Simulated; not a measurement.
A series of calculations on AlP and related structures

## 1. Relaxation

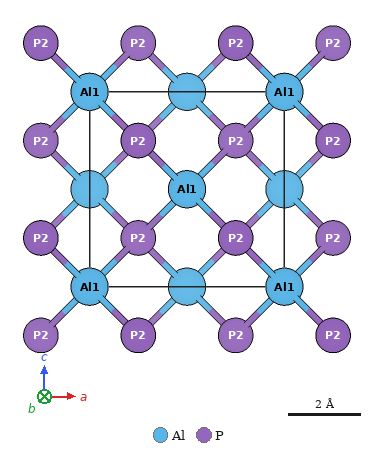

Starting structure of crystalline AlP (set up in F-43m). The picture is a ball-and-stick view of the conventional cell (4 times the calculation's cell), seen along the b axis. Lengths and directions refer to the drawn axes.

Computed with DFT PBE, scalar-relativistic, plane waves, PAW.

The input:
```yaml
crystal:
  lattice:
    - [0.0, 2.7255, 2.7255]
    - [2.7255, 0.0, 2.7255]
    - [2.7255, 2.7255, 0.0]
  atoms:
    - { symbol: Al, position: [0.0, 0.0, 0.0] }
    - { symbol: P, position: [0.75, 0.75, 0.75] }
basis:
  ecutwfc: 420
kpoints:
  mp_grid: { grid: [8, 8, 8] }
hamiltonian:
  xc: pbe
scf:
  occupations: { method: gaussian, width: 0.02 }
output:
  forces: true
  stress: true
  eigenvalues: true
  write_density: true
  write_potential: true
  elf: true
  volumetric_format: npy
relax:
  adjacent_minimum: "off"
  f_tol: 0.005
  max_steps: 80
  cell: { stress_tol: 0.05 }
```

Launched with:
```bash
dft run input.yaml --threads 4 --pin off --max-ram 9216MiB --backend cpu --events-out ev --progress --plain --runs-dir out
```

**Predict the outcome.**

The atoms keep their places relative to the cell (all moves are under 0.005 Å). Cell: a = b = c 5.451 → 5.507 Å (+1.0 %). Volume +3.1 %. Near-neighbour distances that change, for instance: Al1–P2 2.360 → 2.385 Å. The space group stays F-43m (No. 216). After 2 accepted moves (3 points after the start) the energy has fallen by 5.3 meV per atom. All forces vanish by symmetry, so only the cell relaxes. Pressure: 2.74 GPa at the start and 0.04 GPa at the end. At 1 point the geometry stayed and the basis and grid were re-selected for the new cell (energy shift of 0.1 meV per atom at most each time).

Step by step:

| step | E − E(0), meV/atom | pressure, GPa | volume, Å³/atom | note |
| --- | --- | --- | --- | --- |
| 0 | 0.00 | 2.74 | 20.246 |  |
| 1 | -4.85 | 0.69 | 20.713 |  |
| 2 | -5.18 | 0.03 | 20.874 |  |
| 3 | -5.33 | 0.04 | 20.874 | same geometry, new basis |

After the run, drawn alike:

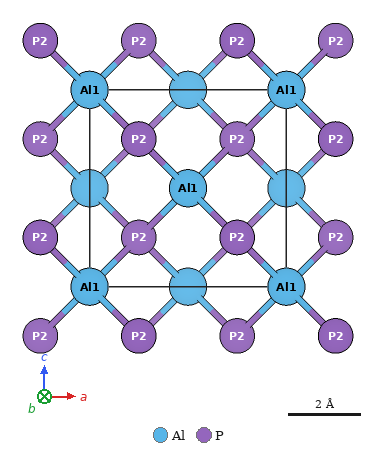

## 2. Relaxation

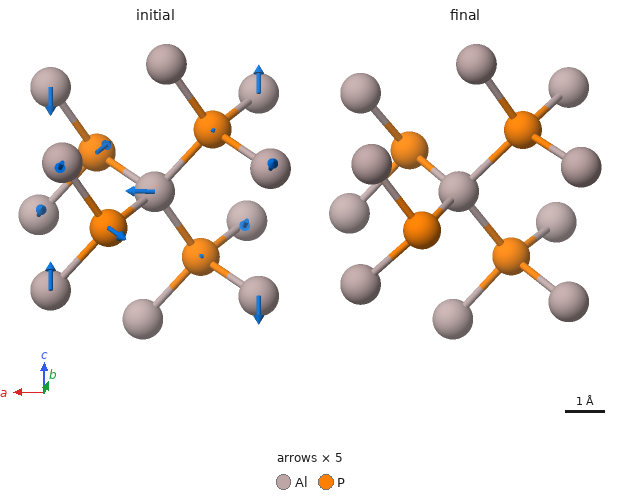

The structure of a defect cell of composition Al7P8 (cell charge −3) before (left) and after (right) a relaxation, at one scale. The blue arrows give the displacements, 5 times their true length.

The picture is a ball-and-stick view of the atoms within 4.2 Å of the atom that moves most (axes of the conventional cell (4 times the calculation's cell)), seen from a free direction. Lengths and directions refer to the drawn axes.

Case: Al vacancy, atoms relaxed.

The calculation used an electronic-structure code, DFT PBE, scalar-relativistic, plane waves, PAW.

The input:
```yaml
crystal:
  lattice:
    - [-5.5068011416, 5.5068011416, 0.0]
    - [-5.5068011416, 0.0, 5.5068011416]
    - [0.0, 5.5068011416, 5.5068011416]
  atoms:
    - { symbol: Al, position: [0.0, 0.5, 0.0] }
    - { symbol: Al, position: [0.5, 0.0, 0.0] }
    - { symbol: Al, position: [0.5, 0.5, 0.5] }
    - { symbol: Al, position: [0.0, 0.0, 0.0] }
    - { symbol: Al, position: [0.0, 0.5, 0.5] }
    - { symbol: Al, position: [0.5, 0.0, 0.5] }
    - { symbol: Al, position: [0.0, 0.0, 0.5] }
    - { symbol: P, position: [0.625, 0.625, 0.125] }
    - { symbol: P, position: [0.125, 0.625, 0.125] }
    - { symbol: P, position: [0.625, 0.125, 0.125] }
    - { symbol: P, position: [0.625, 0.625, 0.625] }
    - { symbol: P, position: [0.125, 0.125, 0.125] }
    - { symbol: P, position: [0.125, 0.625, 0.625] }
    - { symbol: P, position: [0.625, 0.125, 0.625] }
    - { symbol: P, position: [0.125, 0.125, 0.625] }
total_charge: -3
basis:
  ecutwfc: 420
kpoints:
  mp_grid: { grid: [4, 4, 4] }
hamiltonian:
  xc: pbe
scf:
  occupations: { method: gaussian, width: 0.05 }
output:
  forces: true
  stress: true
  eigenvalues: true
  write_density: true
  write_potential: true
  elf: true
  volumetric_format: npy
relax:
  adjacent_minimum: "off"
  f_tol: 0.02
  max_steps: 50
```

Launched with:
```bash
dft run input.yaml --threads 4 --pin off --max-ram 9216MiB --backend cpu --events-out ev --progress --plain --runs-dir out
```

Q: Summarise the run.

A: The energy falls by 0.995 eV per cell of the calculation in 3 geometry steps. Largest force component: 1.6 eV/Å at the start, 0.0011 eV/Å at the end. The largest moves, 0.16 Å, are those of Al1, Al2, Al3, Al4, Al5 and Al6. Al4 goes along +a. Largest moves by element: Al 0.16 Å, P 0.15 Å. The lattice vectors keep their values. Near-neighbour distances that change, for instance: Al1–P12 2.385 → 2.473 Å, Al1–P9 2.385 → 2.358 Å, Al7–P12 2.385 → 2.404 Å. Bond angles that change, for instance: P9–Al4–P10 109.5° → 122.5°, Al1–P9–Al4 109.5° → 102.3°, P12–Al4–P15 109.5° → 102.7°. Cost: 26 s on 4 threads of Arm Neoverse N1 (shared host), peak memory 0.69 GiB.

Limits of the set-up: the periodic images lie only 7.8 Å apart, so the values are limited by the cell's size; the cell is charged, on a uniform background, and energies carry no finite-size correction.

## 3. Path

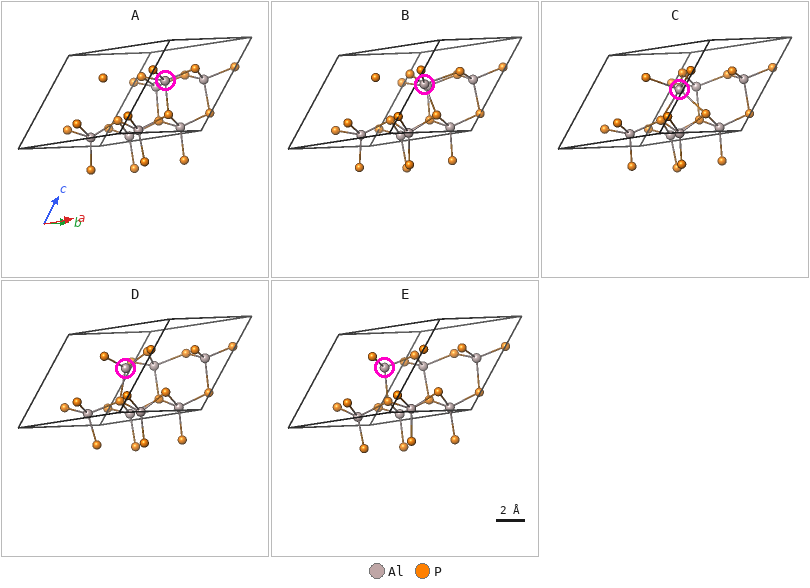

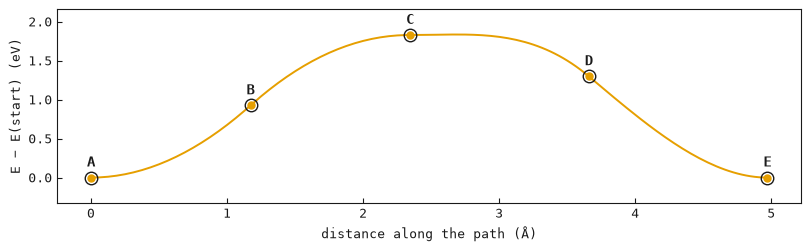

A search for the minimum-energy path of a defect cell of composition Al7P8 (cell charge −3) with an Al vacancy (15 atoms in the cell) by the nudged elastic band. Images are numbered from 0 (start) to 4 (end). Frames A to E are images 0, 1, 2, 3, 4. The picture is a ball-and-stick view of the reduced simulation cell (origin moved), seen from a free direction. The moving atom is ringed, with any periodic copies. Lengths and directions refer to the drawn axes. Bonds to atoms that aren't drawn are left out.

These are results of DFT PBE, scalar-relativistic, plane waves, PAW, not measurements.

Input file:
```yaml
crystal:
  lattice:
    - [-5.5068011416, 5.5068011416, 0.0]
    - [-5.5068011416, 0.0, 5.5068011416]
    - [0.0, 5.5068011416, 5.5068011416]
  atoms:
    - { symbol: Al, position: [-0.0142401751, 0.5142401751, 0.0142401751] }
    - { symbol: Al, position: [0.5142401751, -0.0142401751, 0.0142401751] }
    - { symbol: Al, position: [0.5142401751, 0.5142401751, 0.4857598249] }
    - { symbol: Al, position: [-0.0142401751, -0.0142401751, 0.0142401751] }
    - { symbol: Al, position: [-0.0142401751, 0.5142401751, 0.4857598249] }
    - { symbol: Al, position: [0.5142401751, -0.0142401751, 0.4857598249] }
    - { symbol: Al, position: [0.0, 0.0, 0.5] }
    - { symbol: P, position: [0.617271773, 0.617271773, 0.117271773] }
    - { symbol: P, position: [0.1481846811, 0.617271773, 0.117271773] }
    - { symbol: P, position: [0.617271773, 0.1481846811, 0.117271773] }
    - { symbol: P, position: [0.617271773, 0.617271773, 0.6481846811] }
    - { symbol: P, position: [0.1260463907, 0.1260463907, 0.121860828] }
    - { symbol: P, position: [0.1260463907, 0.621860828, 0.6260463907] }
    - { symbol: P, position: [0.621860828, 0.1260463907, 0.6260463907] }
    - { symbol: P, position: [0.1260463907, 0.1260463907, 0.6260463907] }
total_charge: -3
basis:
  ecutwfc: 420
kpoints:
  mp_grid: { grid: [4, 4, 4] }
hamiltonian:
  xc: pbe
scf:
  occupations: { method: gaussian, width: 0.05 }
output:
  forces: true
neb:
  images: 3
  f_tol: 0.05
  max_iterations: 60
  order_check: false
  final_atoms:
    - { symbol: Al, position: [-0.5142401918, 0.5142401918, 0.0142401918] }
    - { symbol: Al, position: [0.4857598082, -0.0142401918, 0.0142401918] }
    - { symbol: Al, position: [0.4857598082, 0.5142401918, 0.4857598082] }
    - { symbol: Al, position: [0.0142401918, -0.0142401918, 0.0142401918] }
    - { symbol: Al, position: [0.0142401918, 0.5142401918, 0.4857598082] }
    - { symbol: Al, position: [0.5, 0.0, 0.5] }
    - { symbol: Al, position: [0.0142401918, -0.0142401918, 0.4857598082] }
    - { symbol: P, position: [0.6481847198, 0.6172717601, 0.1172717601] }
    - { symbol: P, position: [0.1172717601, 0.6172717601, 0.1172717601] }
    - { symbol: P, position: [0.6260463841, 0.1260463841, 0.1218608477] }
    - { symbol: P, position: [0.6260463841, 0.6218608477, 0.6260463841] }
    - { symbol: P, position: [0.1172717601, 0.1481847198, 0.1172717601] }
    - { symbol: P, position: [0.1172717601, 0.6172717601, 0.6481847198] }
    - { symbol: P, position: [0.6260463841, 0.1260463841, 0.6260463841] }
    - { symbol: P, position: [0.1218608477, 0.1260463841, 0.6260463841] }
  climbing: immediate
```

Command:
```bash
dft run input.yaml --threads 4 --pin off --max-ram 9216MiB --backend cpu --events-out ev --progress --plain --runs-dir out
```

> Read off the barrier and say what moves.

It is a vacancy jump: a nearby atom moves into the empty site and leaves its own site empty. An Al atom travels furthest, 3.89 Å from end to end, along −a, on a path that bends up to 0.67 Å away from the straight line. At the highest image its nearest neighbour (P) is 2.34 Å away, against 2.36 Å at the start, and the surrounding atoms stand up to 0.55 Å off the mean of their end positions. The barrier is about 1.83 eV in both directions, with image 2 at the top; the ends have the same energy. The band is converged.

Limits of the set-up: the periodic images lie only 7.8 Å apart, so the values are limited by the cell's size; the cell is charged, on a uniform background, and energies carry no finite-size correction.
